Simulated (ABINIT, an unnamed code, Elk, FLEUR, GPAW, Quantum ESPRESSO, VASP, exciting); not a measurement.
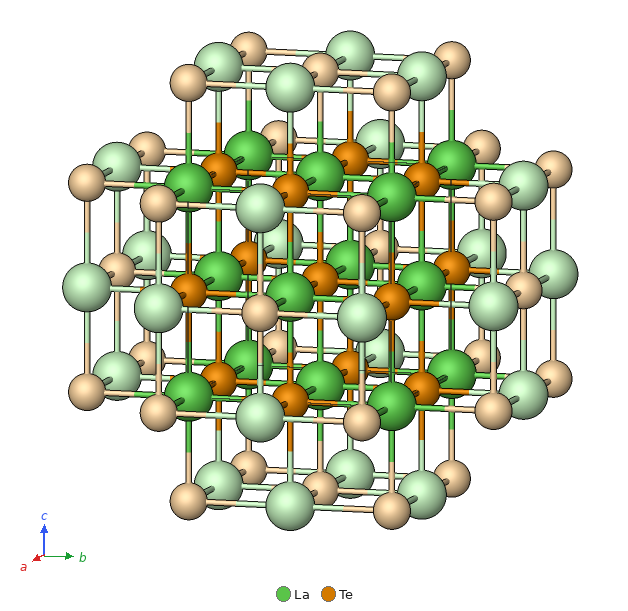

LaTe, rock salt (NaCl type), space group Fm-3m (No. 225), a = 6.436 Å, b = 6.436 Å, c = 6.436 Å, α = 90.00°, β = 90.00°, γ = 90.00° (33.32 Å³/atom). The crystal in a ball-and-stick representation, seen slightly off an axis. The wireframe shows the conventional unit cell. Bonded atoms from the next cells complete the picture, in fainter colours. The cell is a structure as deposited in the Crystallography Open Database.

The cell was scaled uniformly, at fixed shape and fractional positions, in eight programs or potential sets. Alike in all runs: functional PBE; k mesh 7 × 7 × 7 on the run's cell of 2 atoms; occupations fermi-dirac, width 0.05 eV; no spin polarisation; no spin-orbit coupling.

Energies from unnamed-code LAPW (all-electron):

```tsv
volume (Å³/atom)	E − E(lowest point) (meV/atom)
31.325	46.93
31.991	26.37
32.658	12.11
33.324	3.51
33.991	0.00
34.657	1.05
35.324	6.19
```

Question: What equilibrium volume and bulk modulus do these points give?

Answer: V0 = 34.16 Å³/atom (a0 = 6.489 Å), B0 = 54.6 GPa and B0′ = 4.5. V0 lies 2.5 % above the volume of the cell as given.

The same fit in all programs:

| program | V0 (Å³/atom) | a0 (Å) | B0 (GPa) | B0′ |
| --- | --- | --- | --- | --- |
| unnamed-code LAPW (all-electron) | 34.16 | 6.489 | 54.6 | 4.5 |
| Elk (all-electron) | 34.17 | 6.490 | 54.6 | 4.6 |
| VASP (PBE potentials, release 64 La, Te) | 34.10 | 6.486 | 54.8 | 4.5 |
| Quantum ESPRESSO (SSSP 1.3 efficiency) | 34.13 | 6.488 | 55.1 | 4.5 |
| exciting (all-electron) | 34.17 | 6.490 | 53.4 | 5.4 |
| FLEUR (all-electron) | 34.17 | 6.490 | 54.6 | 4.5 |
| GPAW (PAW data 1.2.1) | 34.10 | 6.485 | 54.8 | 4.5 |
| ABINIT (JTH PAW PBE v2.0) | ? | ? | ? | ? |

Question: Estimate the row of ABINIT (JTH PAW PBE v2.0).

Answer: V0 = 34.18 Å³/atom, a0 = 6.491 Å, B0 = 55.1 GPa and B0′ = 4.1. The other rows span 34.10 to 34.17 Å³/atom and 53.4 to 55.1 GPa.

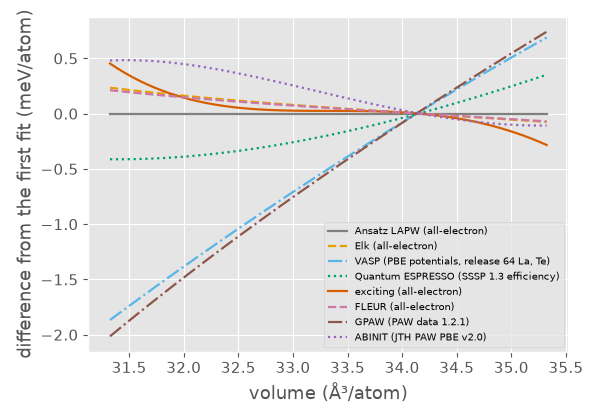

Each fitted curve, counted from its own minimum, less that of unnamed-code LAPW (all-electron). With one functional throughout, the spread comes from potentials, basis sets and numerical settings; B0′ is uncertain by a few tenths over so narrow a range. That of exciting (all-electron) lies further off, for reasons not traced.

Notes on single rows: GPAW (PAW data 1.2.1): one-centre terms of the f shell are cut off.

Wall times with 2 atoms in the input: PBE equation of state in the unnamed code, 41 s on 2 threads. The hosts were shared, so the times are rough. The unnamed code was a development build. Quantum ESPRESSO was version 7.5.
